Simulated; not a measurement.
# Geometry relaxation, with input and output: HfN (part 3 of 3)

The same run, continued: HfN (slab, 14 atoms in the cell); DFT PBE, scalar-relativistic, plane waves, PAW, no spin polarisation; cutoff 420 eV, 11×8×1 k-mesh, Gaussian smearing of 0.1 eV. The structure derives from an entry of the Crystallography Open Database. It belongs to a series of runs on one base structure; here: (1 1 0) slab, atoms relaxed.

Geometry of the input (Å; fractional positions):
```
3.2158  0.0000  0.0000
0.0000  4.5478  0.0000
0.0000  0.0000  24.6473
Hf 0.5000  0.5000  0.3043
N  0.5000  0.0000  0.3043
Hf 0.0000  0.0000  0.3695
N  0.0000  0.5000  0.3695
Hf 0.5000  0.5000  0.4348
N  0.5000  0.0000  0.4348
Hf 0.0000  0.0000  0.5000
N  0.0000  0.5000  0.5000
Hf 0.5000  0.5000  0.5652
N  0.5000  0.0000  0.5652
Hf 0.0000  0.0000  0.6305
N  0.0000  0.5000  0.6305
Hf 0.5000  0.5000  0.6957
N  0.5000  0.0000  0.6957
```

## Output, continued
```
  k-point 2: bands = ["-54.1644", "-54.1584", "-54.1581", "-54.0474", "-54.0425", "-53.7778", "-53.7778", "-23.3155", "-23.2612", "-23.1732", "-23.1665", "-22.9462", "-22.9444", "-22.8922", "-22.7884", "-22.7739", "-22.7315", "-22.7029", "-22.6522", "-22.6457", "-22.5785", "-22.5763", "-22.5088", "-22.5072", "-22.4419", "-22.4179", "-22.3152", "-22.3148", "-8.0586", "-7.5742", "-7.3379", "-6.8708", "-6.8240", "-5.6404", "-5.5931", "-4.1371", "-4.1368", "-4.1290", "-4.1287", "-4.1142", "-4.1140", "-4.0910", "-4.0910", "-4.0877", "-4.0843", "-4.0830", "-4.0811", "-4.0801", "-4.0706", "-4.0641", "-4.0573", "-4.0568", "-4.0371", "-4.0353", "-4.0256", "-4.0256", "-3.9836", "-3.9758", "-3.9735", "-3.9727", "-3.9677", "-3.9672", "-3.9651", "-3.9591", "-3.9563", "-3.9549", "-3.9432", "-3.9402", "-3.9338", "-3.9089", "-3.6977", "-3.6976", "-3.6892", "-3.6890", "-3.6884", "-3.6884", "-3.6837", "-3.6833", "-3.6677", "-3.6677", "-3.6582", "-3.6576", "-3.5963", "-3.5741", "0.9126", "1.1223", "1.9297", "2.0739", "2.5022", "2.8969", "3.0348", "3.0914", "3.2181", "3.3793", "3.4671", "3.6786", "3.8275", "4.2255", "4.3449", "4.4976", "4.5282", "4.5898", "5.5533", "5.7160", "6.0895", "6.4758", "7.8179", "8.3349", "8.6072", "8.7286", "9.5056", "9.6953", "9.7879", "9.9256", "10.1064", "10.3621", "10.4707", "10.6946", "10.7578", "11.2860", "11.4283", "11.5223", "11.7107", "11.7438", "11.9878", "12.3555", "12.5265", "12.5482", "12.6846", "12.7027", "13.1557"]
  k-point 29: bands = ["-54.1431", "-54.1403", "-54.1402", "-54.0316", "-54.0241", "-53.7604", "-53.7604", "-23.3591", "-23.3320", "-23.2257", "-23.1421", "-23.1018", "-23.0879", "-23.0651", "-23.0400", "-22.9940", "-22.9532", "-22.8173", "-22.7962", "-22.7509", "-22.7206", "-22.6586", "-22.5092", "-22.5063", "-22.4945", "-22.4814", "-22.4773", "-22.4636", "-7.0687", "-6.9166", "-6.8193", "-6.4946", "-6.4226", "-5.1250", "-5.1177", "-4.1208", "-4.1207", "-4.1126", "-4.1125", "-4.1075", "-4.1074", "-4.0915", "-4.0914", "-4.0889", "-4.0847", "-4.0829", "-4.0825", "-4.0721", "-4.0589", "-4.0551", "-4.0455", "-4.0451", "-4.0282", "-4.0147", "-3.9862", "-3.9783", "-3.9768", "-3.9742", "-3.9664", "-3.9611", "-3.9556", "-3.9473", "-3.9449", "-3.9399", "-3.9332", "-3.9302", "-3.9301", "-3.9031", "-3.8786", "-3.8658", "-3.6970", "-3.6969", "-3.6897", "-3.6889", "-3.6889", "-3.6882", "-3.6749", "-3.6746", "-3.6561", "-3.6560", "-3.6225", "-3.6196", "-3.5522", "-3.5380", "0.2916", "0.4008", "1.1134", "1.2274", "2.0890", "2.1819", "2.7025", "2.8112", "2.8121", "2.8658", "2.8761", "3.0038", "3.1243", "3.1767", "3.1934", "3.7539", "3.9039", "4.3489", "4.3539", "5.3124", "5.3155", "9.0498", "9.0512", "10.1134", "10.1389", "10.2227", "10.2379", "10.4578", "10.6427", "10.9453", "10.9768", "11.1609", "11.2658", "11.3443", "11.4426", "11.7246", "11.8545", "11.8918", "12.2934", "12.4049", "12.4989", "13.1154", "13.1397", "13.6283", "13.9165", "14.0798", "14.1299"]
--- Relaxed structure (4 steps of the walk, 4 accepted, 0 SCFs on fresh bases) ---
  F+E_penalty+E_count = -112756.06844619 eV   max|allowed force component| = 1.593e-2 eV/Å
  atoms:
    - { symbol: Hf, position: [0.5, 0.5, 0.30700309904715173] }
    - { symbol: N, position: [0.5, 0.0, 0.30836234044080096] }
    - { symbol: Hf, position: [0.0, 0.0, 0.366382356531128] }
    - { symbol: N, position: [0.0, 0.5, 0.36808546812833637] }
    - { symbol: Hf, position: [0.5, 0.5, 0.4337838485302853] }
    - { symbol: N, position: [0.5, 0.0, 0.4355877214253005] }
    - { symbol: Hf, position: [0.0, 0.0, 0.4999999982331905] }
    - { symbol: N, position: [0.0, 0.5, 0.4999999969941706] }
    - { symbol: Hf, position: [0.5, 0.5, 0.5662161430173933] }
    - { symbol: N, position: [0.5, 0.0, 0.5644122810933195] }
    - { symbol: Hf, position: [0.0, 0.0, 0.6336176520619312] }
    - { symbol: N, position: [0.0, 0.5, 0.6319145191095422] }
    - { symbol: Hf, position: [0.5, 0.5, 0.692996906271736] }
    - { symbol: N, position: [0.5, 0.0, 0.6916376691157129] }
```

## Trajectory as extended XYZ (Å, eV, eV/Å), 4 frames, from step=1 to step=4
```
14
Lattice="3.2158 0.0000 0.0000 0.0000 4.5478 0.0000 0.0000 0.0000 24.6473" Properties=species:S:1:pos:R:3:forces:R:3 step=1 energy=-112755.75171
Hf    1.6079    2.2739    7.5000    0.0000   0.0000   0.6687
N     1.6079    0.0000    7.5000    0.0000   0.0000   1.1300
Hf    0.0000    0.0000    9.1079    0.0000   0.0000  -1.4567
N     0.0000    2.2739    9.1079    0.0000   0.0000  -0.4837
Hf    1.6079    2.2739   10.7158    0.0000   0.0000  -0.4073
N     1.6079    0.0000   10.7158    0.0000   0.0000   0.2004
Hf    0.0000    0.0000   12.3237    0.0000   0.0000   0.0000
N     0.0000    2.2739   12.3237    0.0000   0.0000   0.0000
Hf    1.6079    2.2739   13.9316    0.0000   0.0000   0.4073
N     1.6079    0.0000   13.9316    0.0000   0.0000  -0.2004
Hf    0.0000    0.0000   15.5394    0.0000   0.0000   1.4567
N     0.0000    2.2739   15.5394    0.0000   0.0000   0.4837
Hf    1.6079    2.2739   17.1473    0.0000   0.0000  -0.6687
N     1.6079    0.0000   17.1473    0.0000   0.0000  -1.1300
14
Lattice="3.2158 0.0000 0.0000 0.0000 4.5478 0.0000 0.0000 0.0000 24.6473" Properties=species:S:1:pos:R:3:forces:R:3 step=2 energy=-112756.03656
Hf    1.6079    2.2739    7.5802    0.0000   0.0000  -0.0700
N     1.6079    0.0000    7.6012    0.0000   0.0000   0.0426
Hf    0.0000    0.0000    9.0521    0.0000   0.0000  -0.3345
N     0.0000    2.2739    9.0926    0.0000   0.0000  -0.1893
Hf    1.6079    2.2739   10.6822    0.0000   0.0000   0.2632
N     1.6079    0.0000   10.7006    0.0000   0.0000   0.5114
Hf    0.0000    0.0000   12.3237    0.0000   0.0000   0.0000
N     0.0000    2.2739   12.3237    0.0000   0.0000   0.0000
Hf    1.6079    2.2739   13.9652    0.0000   0.0000  -0.2632
N     1.6079    0.0000   13.9467    0.0000   0.0000  -0.5114
Hf    0.0000    0.0000   15.5952    0.0000   0.0000   0.3345
N     0.0000    2.2739   15.5547    0.0000   0.0000   0.1893
Hf    1.6079    2.2739   17.0671    0.0000   0.0000   0.0700
N     1.6079    0.0000   17.0461    0.0000   0.0000  -0.0426
14
Lattice="3.2158 0.0000 0.0000 0.0000 4.5478 0.0000 0.0000 0.0000 24.6473" Properties=species:S:1:pos:R:3:forces:R:3 step=3 energy=-112756.06813
Hf    1.6079    2.2739    7.5576    0.0000   0.0000   0.0254
N     1.6079    0.0000    7.5912    0.0000   0.0000   0.0117
Hf    0.0000    0.0000    9.0232    0.0000   0.0000  -0.0001
N     0.0000    2.2739    9.0660    0.0000   0.0000   0.0007
Hf    1.6079    2.2739   10.6878    0.0000   0.0000  -0.0059
N     1.6079    0.0000   10.7288    0.0000   0.0000   0.0387
Hf    0.0000    0.0000   12.3237    0.0000   0.0000   0.0000
N     0.0000    2.2739   12.3237    0.0000   0.0000   0.0000
Hf    1.6079    2.2739   13.9595    0.0000   0.0000   0.0059
N     1.6079    0.0000   13.9185    0.0000   0.0000  -0.0387
Hf    0.0000    0.0000   15.6241    0.0000   0.0000   0.0001
N     0.0000    2.2739   15.5814    0.0000   0.0000  -0.0007
Hf    1.6079    2.2739   17.0898    0.0000   0.0000  -0.0254
N     1.6079    0.0000   17.0562    0.0000   0.0000  -0.0117
14
Lattice="3.2158 0.0000 0.0000 0.0000 4.5478 0.0000 0.0000 0.0000 24.6473" Properties=species:S:1:pos:R:3:forces:R:3 step=4 energy=-112756.06845
Hf    1.6079    2.2739    7.5668    0.0000   0.0000   0.0074
N     1.6079    0.0000    7.6003    0.0000   0.0000  -0.0159
Hf    0.0000    0.0000    9.0303    0.0000   0.0000  -0.0032
N     0.0000    2.2739    9.0723    0.0000   0.0000  -0.0090
Hf    1.6079    2.2739   10.6916    0.0000   0.0000  -0.0130
N     1.6079    0.0000   10.7361    0.0000   0.0000  -0.0140
Hf    0.0000    0.0000   12.3237    0.0000   0.0000   0.0000
N     0.0000    2.2739   12.3237    0.0000   0.0000   0.0000
Hf    1.6079    2.2739   13.9557    0.0000   0.0000   0.0130
N     1.6079    0.0000   13.9113    0.0000   0.0000   0.0140
Hf    0.0000    0.0000   15.6170    0.0000   0.0000   0.0032
N     0.0000    2.2739   15.5750    0.0000   0.0000   0.0090
Hf    1.6079    2.2739   17.0805    0.0000   0.0000  -0.0074
N     1.6079    0.0000   17.0470    0.0000   0.0000   0.0159
```

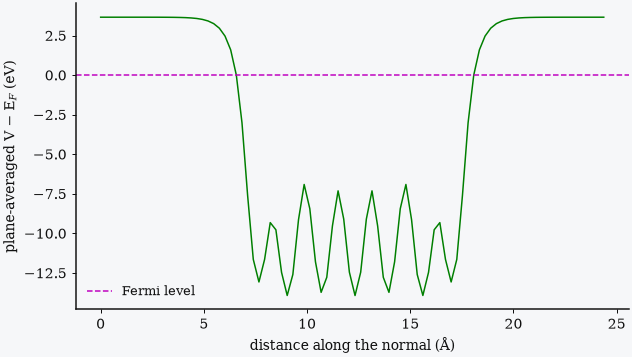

Plane average of the electrostatic potential energy of an electron across the cell, from the Fermi level. The vacuum level lies 3.66 eV above the Fermi level.

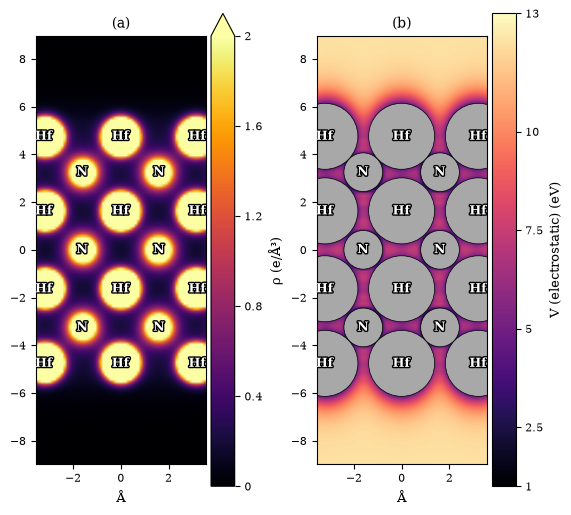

(a) valence charge density (pseudo); (b) electrostatic potential (local pseudopotential plus Hartree) felt by an electron on the (010) plane of the calculation cell, a cut from vacuum to vacuum. Grey discs, where drawn, cover atomic cores. Atoms in the plane: Hf and N. Hf–Hf (3.12 Å): the density is about 0.21 e/Å³ at the midpoint. Hf–N (2.20 Å): ρ at the midpoint is about 0.61 e/Å³. Hf–N (2.28 Å): ρ at the midpoint is about 0.48 e/Å³. Hf–Hf (3.22 Å): the density is about 0.21 e/Å³ at the midpoint. Hf–Hf (3.26 Å): ρ at the midpoint is about 0.17 e/Å³. The density dies away to nearly zero in the vacuum. The fields are those of the smooth PAW valence density.

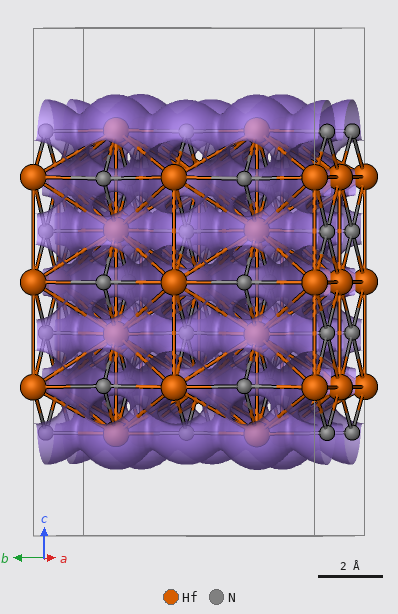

Isosurface of the valence pseudo-density at 0.3 e/Å³ (purple), seen at an oblique angle. Sticks mark near contacts. At this value the density is joined into sheets; it holds about 95 % of the electrons treated as valence (semicore included). It is pinched off along the Hf–Hf (3.12 Å) contacts. On the grid the lowest density along these lines, outside the cores, is 0.66 e/Å³ (Hf–N, 2.15 Å), 0.21 e/Å³ (Hf–Hf, 3.12 Å), 0.58 e/Å³ (Hf–N, 2.20 Å) and 0.5 e/Å³ (Hf–N, 2.26 Å).

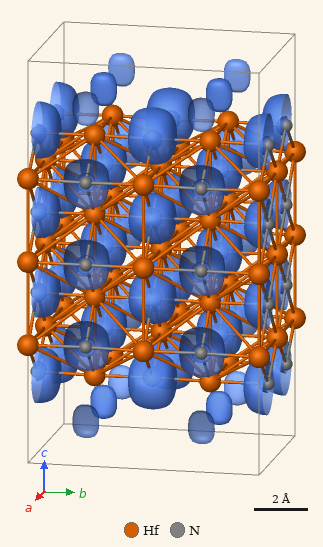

Isosurface of the ELF at 0.6 (blue), seen slightly off an axis. Core shells and regions of very low density are left out. Sticks mark near contacts. Values along some short contacts: Hf–N (2.15 Å): the ELF is about 0.20 at the midpoint (no shared pair; the contact is polar). Hf–Hf (3.12 Å): the ELF is about 0.20 at the midpoint; no localised pair between them.

## Key numbers

- outcome: converged
- electrons treated: 217
- free energy: −112756.0684 eV
- work function, top face: 3.66 eV
- work function, bottom face: 3.66 eV
- Fermi energy: 8.659 eV
- gap on the k-point mesh: none (metallic)
- final volume: 360.46 Å³
- work function (upper face): 3.66 eV
- largest force (length of the vector) at the end: 0.016 eV/Å
- wall time: 30 min
- peak memory: 1.3 GiB

## Notes

Warnings of the run: the exchange-correlation potential is rough where the density is thin. Spin–orbit coupling is left out, which matters for Hf. The cell holds an odd number of electrons but the run has no spin polarisation.

Hardware: one thread of Intel Xeon at 2.5 GHz (Skylake/Cascade Lake). The host was shared, and the program was a development build.
